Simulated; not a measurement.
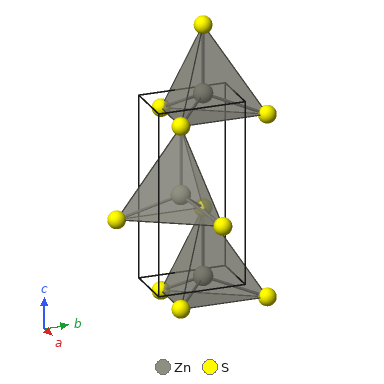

System: substitution (removed Zn, added Cr) in ZnS. The picture shows the cell.

Starting cell:
```
CELL_PARAMETERS angstrom
3.84410 0.00000 0.00000
-1.92200 3.32910 0.00000
0.00000 0.00000 6.30460
ATOMIC_POSITIONS crystal
Zn 0.33333 0.66667 0.00030
Zn 0.66667 0.33333 0.50030
S 0.33333 0.66667 0.37470
S 0.66667 0.33333 0.87470
```

How it was computed, with an electronic-structure code: charge states of a point defect in a periodic supercell, each relaxed, energies over the elements' standard states with the Fermi level at the host's valence band top, point-charge and potential alignment terms added, no band filling term, levels over that top; plane waves with PAW datasets; energies extrapolated to zero smearing. Level: PBE, allowed.

- host atoms in supercell: 48
- wave cutoff: 420 eV
- k mesh: 2×2×2
- occupations: Gaussian
- smearing width: 0.01 eV
- k shift: (0.5, 0.5, 0.5) (mesh steps)
- start displacement: 0 Å
- defect kind: substitution
- removed element: Zn
- added element: Cr
- defect place: (0.3333, 0.6667, 0.0003) (fraction of the host cell vector)
- host gap: 2.081 eV
- static dielectric xx yy zz: (9, 9, 9.61)

What does the calculation give for the formation energy of each charge state against the Fermi level?

The stable charge changes at 0.81 eV (+1/0) and 1.85 eV (0/−1) above the valence band top. Of the charges run, the lowest is +1 at the valence band top, 0 at mid-gap and −1 at the conduction band bottom, 2.08 eV higher. With the Fermi level at mid-gap the formation energy is 1.6 eV against the elements' standard states.

```json
{"charge": "+1", "formation energy with the Fermi level at the valence band top (eV)": "0.79"}
{"charge": "0", "formation energy with the Fermi level at the valence band top (eV)": "1.60"}
{"charge": "-1", "formation energy with the Fermi level at the valence band top (eV)": "3.45"}
```

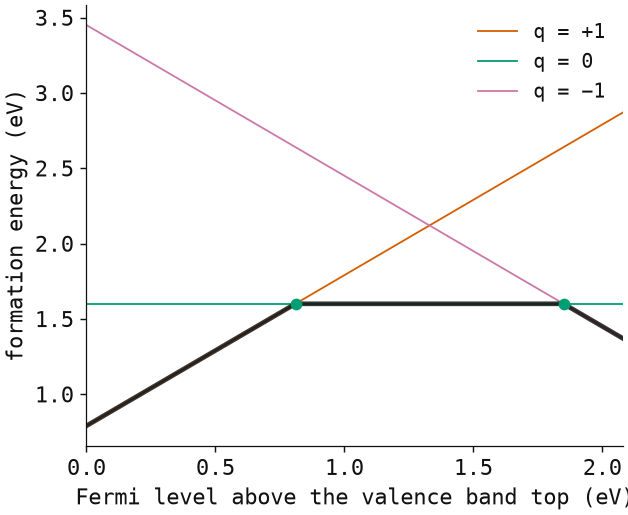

The thick line follows the lowest charge state; the axis spans the host's computed gap.

Caveats: a crossing between the sampled k points may be missed; another magnetic order may lie lower; charged cell in a neutralising background; coarse k mesh; small supercell; symmetry that the supercell leaves at the site kept.

Wall-clock times with 48 atoms in the input, where recorded: PBE single point, 40 s; PBE relaxation (2 runs), 7.9 to 11 min each. They ran on 4 threads of Arm Neoverse V1. Launch command: `dft run input.yaml --threads 4 --pin off --max-ram 6144MiB --backend cpu --events-out ev --progress --plain --runs-dir out`. The times give a sense of scale, and aren't a controlled comparison. The machines were shared, so the times are rough. The program was a development build.
